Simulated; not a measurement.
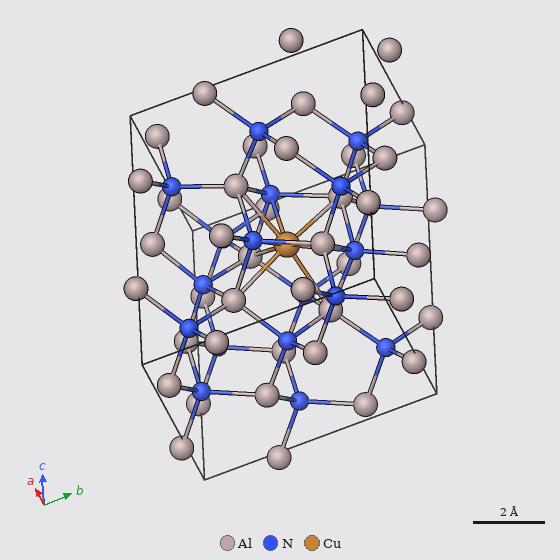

A ball-and-stick rendering, viewed from a general direction. The lines enclose the supercell; boundary atoms appear with their images. The host is AlN, in a cell of 36 sites, and the cell is neutral.

Q: What kind of defect was put in?

A: An interstitial copper atom. It is bonded to six Al and three N (about 2.3 Å to Al, 1.9 Å to N).

Electronic-structure method: DFT PBE, scalar-relativistic, plane waves, PAW. Parameters: a 420 eV plane-wave basis, 2×2×2 k-mesh, Gaussian smearing of 0.01 eV, collinear spins.

Q: Does the calculation give a net moment?

A: Yes, a net moment of 1.0 μB per cell in this solution.

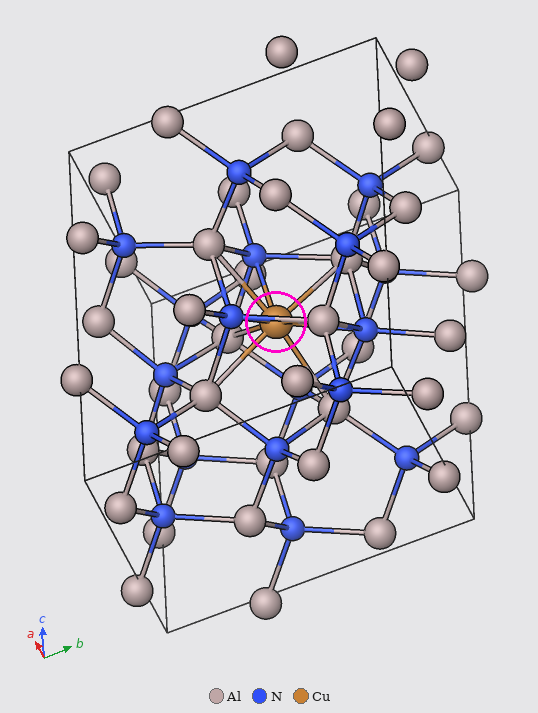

The same cell with a ring at the defect's site.

The atoms were relaxed in the host's cell with the program, DFT PBE, scalar-relativistic, plane waves, PAW.

Timing: the PBE relaxation behind this (37 atoms in its input) took 2.4 min on 4 threads of Intel Xeon Platinum 8488C (Sapphire Rapids), with a peak memory of 1.3 GiB. The machine was shared, and the program was a development build.
